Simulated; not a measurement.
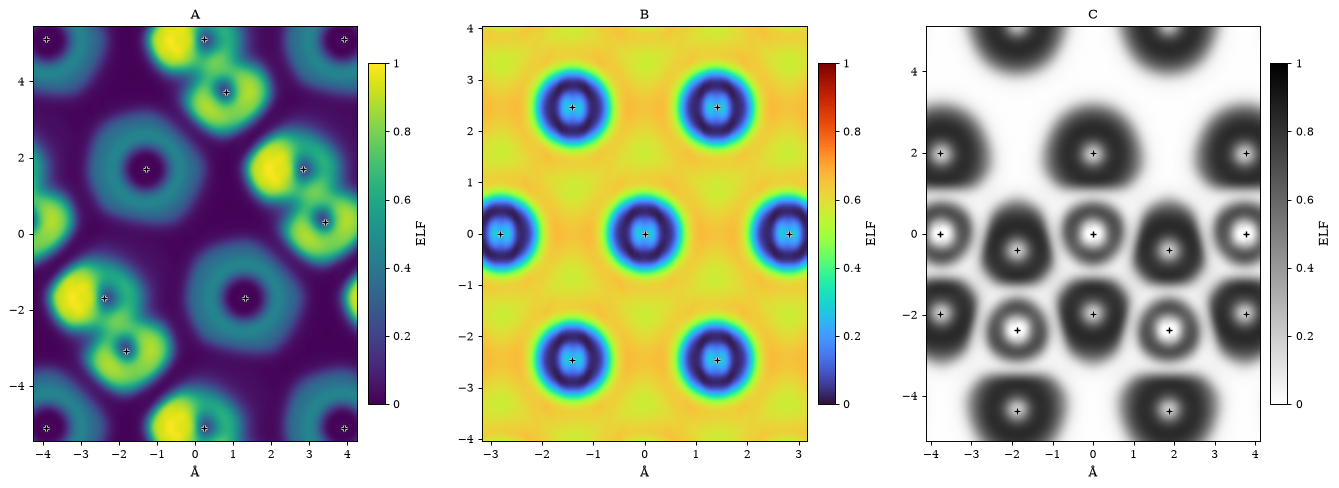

The ELF of 3 systems, each on a plane through atoms (crosses mark nuclei in the plane).

All numbers below come from an electronic-structure code, Kohn-Sham DFT of a periodic cell, PBEsol, built-in PAW.

System 1: Al, the (001) plane of the conventional cell. Space group P-1.

```xyz
1
Lattice="-2.0231 1.9607 0.0304 0.0205 -1.9707 -2.0438 -0.0566 -1.9869 2.0601" Properties=species:S:1:pos:R:3 pbc="T T T"
Al    0.0000    0.0000    0.0000
```

System 2: TlClO3, the (110) plane of the conventional cell. Space group R3m; a structure from a database of computed crystals, not necessarily the ambient phase.

```yaml
crystal:
  lattice:
    - [5.90043, 0.00000, 0.00000]
    - [-2.95021, 5.10992, 0.00000]
    - [0.00000, 0.00000, 7.81610]
  atoms:
    - { symbol: Tl, position: [0.66667, 0.33333, 0.31409] }
    - { symbol: Tl, position: [0.33333, 0.66667, 0.64742] }
    - { symbol: Tl, position: [0.00000, 0.00000, 0.98076] }
    - { symbol: Cl, position: [0.33333, 0.66667, 0.17596] }
    - { symbol: Cl, position: [0.00000, 0.00000, 0.50930] }
    - { symbol: Cl, position: [0.66667, 0.33333, 0.84263] }
    - { symbol: O, position: [0.19732, 0.80268, 0.24998] }
    - { symbol: O, position: [0.86399, 0.13601, 0.58332] }
    - { symbol: O, position: [0.53065, 0.46935, 0.91665] }
    - { symbol: O, position: [0.19732, 0.39464, 0.24998] }
    - { symbol: O, position: [0.86399, 0.72797, 0.58332] }
    - { symbol: O, position: [0.53065, 0.06130, 0.91665] }
    - { symbol: O, position: [0.60536, 0.80268, 0.24998] }
    - { symbol: O, position: [0.27203, 0.13601, 0.58332] }
    - { symbol: O, position: [0.93870, 0.46935, 0.91665] }
```

System 3: TiO2, the (100) plane of the conventional cell. Space group I4₁/amd.

```
CELL_PARAMETERS angstrom
3.76977 0.00000 0.00000
0.00000 3.76977 0.00000
0.00000 0.00000 9.55180
ATOMIC_POSITIONS crystal
Ti 0.00000 0.50000 0.25000
Ti 0.50000 0.00000 0.75000
Ti 0.00000 0.00000 0.00000
Ti 0.50000 0.50000 0.50000
O 0.00000 0.00000 0.79247
O 0.50000 0.50000 0.29247
O 0.00000 0.50000 0.04247
O 0.50000 0.00000 0.54247
O 0.00000 0.50000 0.45753
O 0.50000 0.00000 0.95753
O 0.00000 0.00000 0.20753
O 0.50000 0.50000 0.70753
```

Question: Match each panel to its system.

Answer: Panel A is system 2, TlClO3: the plane holds Tl, Cl and O. Cl–O (1.51 Å): the ELF peaks at about 0.80 between the atoms (a covalent bond). Panel B is system 1, Al: the plane holds Al. Al–Al (2.84 Å): the ELF peaks at about 0.65 between the atoms. Panel C is system 3, TiO2: the plane holds Ti and O. Ti–O (1.93 Å): the ELF peaks at about 0.80 in the valence shell of O, 0.6 Å from its nucleus, and is about 0.20 at the midpoint; no shared electron pair shows on this line.

Timing: 3 timed runs behind this took 1.4 to 57 s of wall time each, on 2 threads of Arm Neoverse V2. Launch command: `dft run input.yaml --threads 2 --pin off --max-ram 5632MiB --backend cpu --events-out ev --progress --plain --runs-dir out`. The hosts were shared, so the times are rough. The program was a development build.
